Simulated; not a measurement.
# Mending a geometry relaxation on Ge2Pt

System: Ge2Pt (Pnnm, 6 atoms in the cell).
Method of run A: DFT, PBE, plane waves, PAW, no spin polarisation.

The structure derives from an entry of the Crystallography Open Database. The run did not end well. Text and figures count atoms from 1; the logs count them from 0 in places.

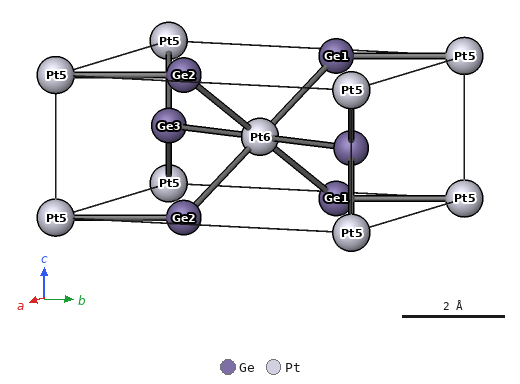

Figure 1. The input geometry (ball-and-stick view of the cell of the calculation, seen slightly off an axis; atoms are numbered from 1 in the order of the input). Near neighbours in the crystal (not all of them lie inside the picture): Ge has 1 Ge at 2.50 Å and 3 Pt at 2.51 to 2.55 Å; Pt has 6 Ge at 2.51 to 2.55 Å.

**The input, run A**
```yaml
crystal:
  lattice:
    - [5.8248247866, 0.0, 0.0]
    - [0.0, 6.272974656, 0.0]
    - [0.0, 0.0, 2.8182122653]
  atoms:
    - { symbol: Ge, position: [0.1638042668, 0.6292140623, 0.0] }
    - { symbol: Ge, position: [0.8361957332, 0.3707859377, 0.0] }
    - { symbol: Ge, position: [0.3361957332, 0.1292140623, 0.5] }
    - { symbol: Ge, position: [0.6638042668, 0.8707859377, 0.5] }
    - { symbol: Pt, position: [0.0, 0.0, 0.0] }
    - { symbol: Pt, position: [0.5, 0.5, 0.5] }
basis:
  ecutwfc: 420
kpoints:
  mp_grid: { grid: [6, 6, 12] }
hamiltonian:
  xc: pbe
scf:
  occupations: { method: gaussian, width: 0.1 }
  max_iter: 2
output:
  forces: true
  eigenvalues: true
  stress: true
relax:
  adjacent_minimum: "off"
  f_tol: 0.008
  max_steps: 40
```

Launched with:
```bash
dft run input.yaml --threads 1 --pin off --max-ram 2560MiB --backend cpu --events-out ev --progress --plain --runs-dir out
```

Hardware: 1 thread of AMD EPYC (Zen 3), 32 GiB of memory available, shared host.

**Output, shortened to warnings, some set-up lines, iterations and results (run A)**
```
Warning: output.stress: scf.convergence.dr2_threshold = 6.4e-8 eV (the default of a walk held to its f_tol) is looser than the 6e-10 eV advised for a printed stress (1e-10 eV for each atom of the cell: 6). What an SCF threshold leaves in a stress goes as its square root, and in the free energy as the threshold itself, and one threshold admits the most on a small cell: of the crystals measured, …
Error: did not converge after 2 iterations: dr2 = 2.10e-3 (threshold 1.60e-6), under the density mixer `msr1`, which `scf.mixing.algorithm: auto` chose by the deck's other keys (type `scf.mixing.algorithm: msr1` to keep it); raise `scf.max_iter`, which need not help a stalled SCF, or adjust the mixing (`scf.mixing`) or, under a smearing, its width (`scf.occupations.width`, in either direction: …
Basis set: ecut = 420 eV, 2007 PW (Γ), exchange–correlation on 80×90×40 points (8 copies of the dense FFT grid, shifted against one another)
Symmetry: 8 space group operations
k-points: 112 of 432
Initial density: superposition of atomic densities (neutral atoms: chi_scale 0, normalization atom), corrected by the library's trained network
[...]
SCF iter   1: F=—  HF=-42227.828685 eV  |F-HF|=—  |Δ(HF+E_count)|=         —  Δρ=3.09e-3  dr2=6.67e-3  ethr=1.77e-3  ⟨swp⟩=4.8  Hψ=52188  notcnv=0
SCF iter   2: F=—  HF=-42227.828724 eV  |F-HF|=—  |Δ(HF+E_count)|=   3.96e-5  Δρ=1.72e-3  dr2=2.10e-3  ethr=7.25e-6  ⟨swp⟩=3.4  Hψ=28172  notcnv=0
Error: did not converge after 2 iterations: dr2 = 2.10e-3 (threshold 1.60e-6), under the density mixer `msr1`, which `scf.mixing.algorithm: auto` chose by the deck's other keys (type `scf.mixing.algorithm: msr1` to keep it); raise `scf.max_iter`, which need not help a stalled SCF, or adjust the …
```

Diagnose this run and give a change of the input that cures it.

A setting was made wrong on purpose: too few SCF iterations. The cap is below what the field needs. The run did not converge: “did not converge after 2 iterations: dr2 = 2.10e-3 (threshold 1.60e-6), under the density mixer `msr1`, which `scf.mixing.algorithm: auto` chose by the deck's other keys (type `scf.mixing.algorithm: msr1` to keep it) …” Its last values aren't those of a finished run. The program warns: the SCF threshold is looser than advised for the printed stress.

A run of the same system that converges differs from this input as follows (lines with − go, lines with + come):
```diff
-  max_iter: 2
```

**Output, shortened to warnings, some set-up lines, iterations and results (run B)**
```
Warning: output.stress: scf.convergence.dr2_threshold = 6.4e-8 eV (the default of a walk held to its f_tol) is looser than the 6e-10 eV advised for a printed stress (1e-10 eV for each atom of the cell: 6). What an SCF threshold leaves in a stress goes as its square root, and in the free energy as the threshold itself, and one threshold admits the most on a small cell: of the crystals measured, …
Basis set: ecut = 420 eV, 2007 PW (Γ), exchange–correlation on 80×90×40 points (8 copies of the dense FFT grid, shifted against one another)
Symmetry: 8 space group operations
k-points: 112 of 432
Initial density: superposition of atomic densities (neutral atoms: chi_scale 0, normalization atom), corrected by the library's trained network
[...]
SCF iter   1: F=—  HF=-42227.827155 eV  |F-HF|=—  |Δ(HF+E_count)|=         —  Δρ=3.11e-3  dr2=6.88e-3  ethr=1.77e-3  ⟨swp⟩=5.6  Hψ=21214  notcnv=0  defer=64
SCF iter   2: F=—  HF=-42227.828744 eV  |F-HF|=—  |Δ(HF+E_count)|=   1.59e-3  Δρ=1.72e-3  dr2=2.05e-3  ethr=7.47e-6  ⟨swp⟩=2.0  Hψ=8436  notcnv=0  defer=73
SCF iter   3: F=—  HF=-42227.828909 eV  |F-HF|=—  |Δ(HF+E_count)|=   1.64e-4  Δρ=3.01e-4  dr2=1.20e-4  ethr=2.23e-6  ⟨swp⟩=2.1  Hψ=7146  notcnv=0  defer=73
SCF iter   4: F=—  HF=-42227.828877 eV  |F-HF|=—  |Δ(HF+E_count)|=   3.18e-5  Δρ=9.61e-5  dr2=1.07e-5  ethr=1.31e-7  ⟨swp⟩=2.3  Hψ=8410  notcnv=0  defer=73
SCF iter   5: F=—  HF=-42227.828877 eV  |F-HF|=—  |Δ(HF+E_count)|=   4.77e-7  Δρ=4.80e-5  dr2=2.37e-6  ethr=1.17e-8  ⟨swp⟩=2.0  Hψ=10029  notcnv=0  defer=73
[... 14 lines ...]
SCF iter   4: F=-42227.834990 eV  HF=-42227.834990 eV  |F-HF|=5.54e-9  |Δ(HF+E_count)|=  7.28e-10  Δρ=1.70e-6  dr2=2.61e-9  ethr=4.02e-11  ⟨swp⟩=2.0  Hψ=9120  notcnv=0  …
SCF iter   5: F=-42227.834990 eV  HF=-42227.834990 eV  |F-HF|=1.53e-10  |Δ(HF+E_count)|=   2.19e-9  Δρ=6.71e-7  dr2=5.61e-10  ethr=2.83e-12  ⟨swp⟩=2.0  Hψ=10104  notcnv=0  …
SCF iter   6: F=-42227.834990 eV  HF=-42227.834990 eV  |F-HF|=0.00e0  |Δ(HF+E_count)|=  9.46e-11  Δρ=2.71e-7  dr2=9.93e-11  ethr=1.00e-12  ⟨swp⟩=4.0  Hψ=17559  notcnv=0
SCF 3 converged in 6 iterations: F = -42227.834990 eV  dr2 = 9.93e-11
relax step   3: F+E_penalty+E_count = -42227.83498972 eV  Δ(F+E_penalty+E_count) = -2.998e-5 eV  max|allowed force component| = 4.295e-4 eV/Å  Δτ_max = 0.0012 Å  (6 SCF …
SCF converged after 6 iterations
Free energy (F): -42227.834990 eV
Harris-Foulkes:  -42227.834990 eV  (|F-HF|=0.00e0)
Internal energy: -42227.824807 eV  (E = F + TS)
E sigma→0 (E₀):  -42227.829898 eV
Entropy (-TS):   -0.010183 eV (-1.697 meV/atom)
Fermi energy:    14.884728 eV
--- Per-component energies (eV) ---
  E_band       = -819.898476
  E_kinetic    = 1725.670636
  E_local      = -12233.560473  (includes V_loc(G=0)·N_el)
  E_nonlocal   = 2068.322552
  E_hartree    = 5156.267399
  E_xc         = -830.006703
  E_vxc        = -869.770804  (∫ρ·V_xc dr)
  E_paw        = -26984.425152  (= ΣΔE_a)
  E_vpaw       = -1823.097408  (= ΣTr[D̂ρ^β])
  E_aug_tail   = 0.001788  (compensation charges beyond the density's cutoff)
  E_ewald      = -11130.094854
  E_smearing   = -0.010183  (= −TS)
  E_closure    = 0.000000  (closes the sum)
  Σ components = -42227.834990   (vs F -42227.834990, Δ=0.00e0)
--- Forces (eV/Å), atoms counted from 1 ---
  atom   1  Ge     0.00004091     0.00042955    -0.00000000
  atom   2  Ge    -0.00004091    -0.00042955     0.00000000
  atom   3  Ge    -0.00004091     0.00042955     0.00000000
  atom   4  Ge     0.00004091    -0.00042955    -0.00000000
  atom   5  Pt    -0.00000000    -0.00000000    -0.00000000
  atom   6  Pt    -0.00000000     0.00000000     0.00000000
  max |Σ_I F_I| component: 5.49e-28 eV/Å
--- Stress (GPa, compression-positive) ---
        5.725913       0.000000      -0.000000
        0.000000       4.874581      -0.000000
       -0.000000      -0.000000      10.081288
  P = ⅓ Tr σ = 6.8939 GPa (68.939 kbar)
--- Relaxed structure (3 steps of the walk, 3 accepted, 0 SCFs on fresh bases) ---
  F+E_penalty+E_count = -42227.83498972 eV   max|allowed force component| = 4.295e-4 eV/Å
  atoms:
    - { symbol: Ge, position: [0.16126680761415924, 0.6298419763437566, 2.9113100867625577e-19] }
    - { symbol: Ge, position: [0.8387331923858407, 0.3701580236562435, -2.9113100867625577e-19] }
    - { symbol: Ge, position: [0.3387331923858407, 0.12984197634375652, 0.5000000000000001] }
    - { symbol: Ge, position: [0.6612668076141593, 0.8701580236562436, 0.5000000000000001] }
    - { symbol: Pt, position: [9.306736358660135e-20, -5.7612336089411985e-21, -1.138978522011258e-35] }
    - { symbol: Pt, position: [0.5, 0.5000000000000001, 0.5000000000000001] }
```

**The two runs side by side**

| quantity | run A | run B |
| --- | --- | --- |
| outcome | not converged | converged |
| free energy per atom (eV) | – | −7037.9725 |
| gap on the mesh (eV) | – | 0.00 |
| pressure (GPa) | – | 6.89 |
| volume per atom (Å³) | – | 17.16 |
| largest force (eV/Å) | – | 0.000 |
| SCF iterations | – | 18 |
| irreducible k-points | – | 112 |
| wall time (shared host) | 15 s | 62 s |

Notes on run B: Warnings of the run: the SCF threshold is looser than advised for the printed stress. Spin–orbit coupling is left out, which matters for Pt.
